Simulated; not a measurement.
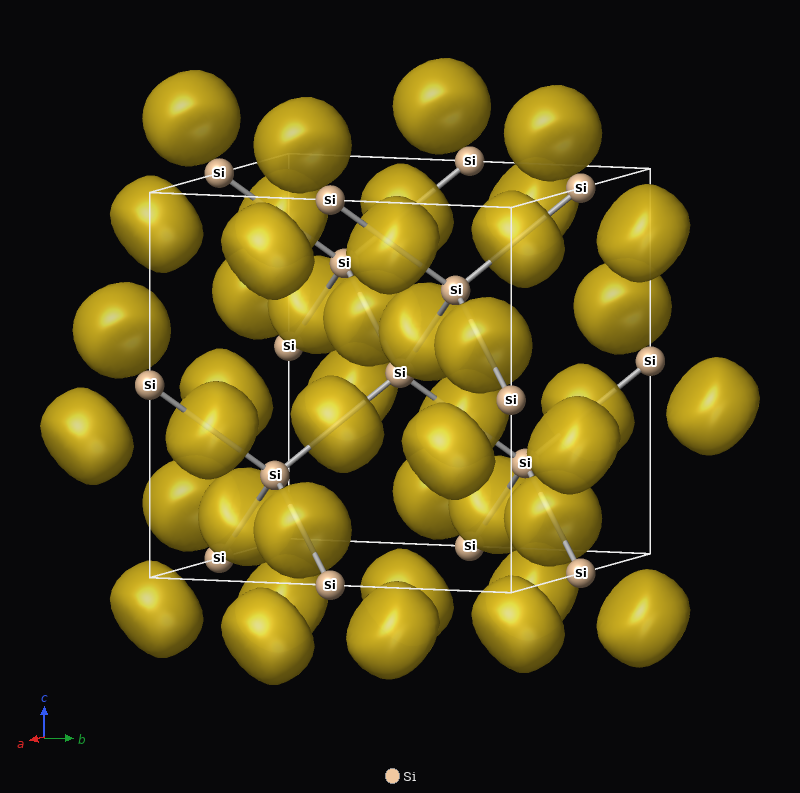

The picture shows: Si. Isosurface of the ELF at 0.8 (yellow), seen slightly off an axis. Only the valence region is drawn (cores and ρ < 0.01 e/Å³ removed). Sticks mark near contacts.

Space group Fd-3m; a cell that goes back to a database of computed crystals (as listed there, or changed since), not necessarily the ambient phase.

Level of theory: DFT PBE, scalar-relativistic, plane waves, PAW.

In a PAW calculation such maps are meaningful between the atoms, not at the nuclei.

What do the ELF domains correspond to?

Answer. At this value the surface marks out 16 regions between bonded Si–Si atoms (shared pairs), counted in one cell of 8 atoms. Any copies at cell faces, edges or corners count once.

Values along some short contacts:
Si–Si (2.37 Å): the ELF peaks at about 0.95 between the atoms; a shared electron pair.

Cost: the PBE cell relaxation behind this (2 atoms in its input) took 0.81 s on 8 threads of Arm Neoverse V1, with a peak memory of 0.31 GiB. The host was shared with other jobs. The program was a development build.
